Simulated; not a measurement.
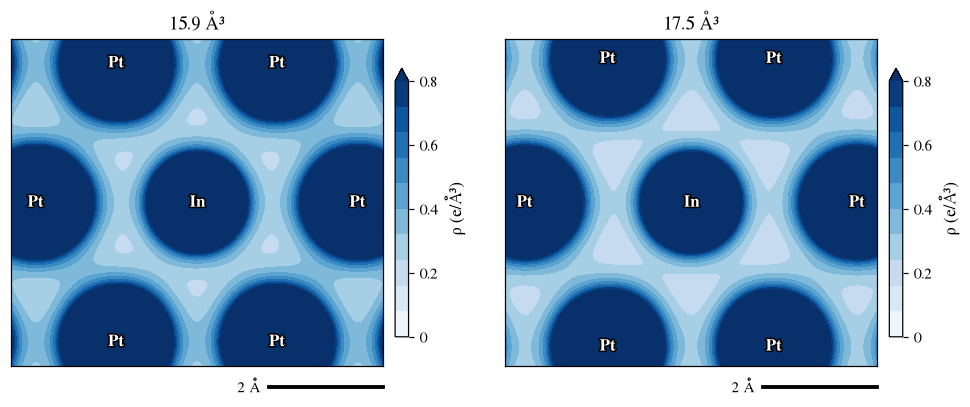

InPt3. The valence electron density of cells scaled evenly to different volumes (given per atom above each panel), on the (111) plane of each (indices in the axes of the cell below), at one length scale and on one colour scale.

Computed without spin polarisation.

Level of theory: DFT PBEsol, scalar-relativistic, plane waves, PAW.

The largest cell:

```
In Pt
1.0
     4.12175    0.00000    0.00000
     0.00000    4.12175    0.00000
     0.00000    0.00000    4.12175
In Pt
1 3
Cartesian
  0.0000 0.0000 0.0000
  2.0609 2.0609 0.0000
  0.0000 2.0609 2.0609
  2.0609 0.0000 2.0609
```

| volume (Å³/atom) | Pt–Pt contact in the plane (Å) | ρ at its midpoint (e/Å³) | pressure (GPa) | 
| --- | --- | --- | --- |
| 15.91 | 2.823 | 0.356 | 0.0 | 
| 16.39 | 2.851 | ? | ? | 
| 17.51 | 2.915 | 0.302 | −16.8 | 

> Estimate the missing row, and compare with the calculation.

Over the known rows ln ρ falls by 1.79 per Å of Pt–Pt distance (the line through the two), which gives 0.339 e/Å³ at 2.851 Å; the calculation gives 0.339 e/Å³. For the pressure, a straight line in volume between the neighbouring rows gives −5.0 GPa; the calculation gives −6.3, lower because pressure rises ever faster on compression.

Timing: 3 timed runs behind this (PBEsol single point; inputs of 4 atoms) needed 10 to 44 s of wall time each, on one thread of Arm Neoverse V2. Launch command: `dft run input.yaml --threads 1 --pin off --max-ram 2560MiB --backend cpu --events-out ev --progress --plain --runs-dir out`. The hosts were shared, so the times are rough. The program was a development build.
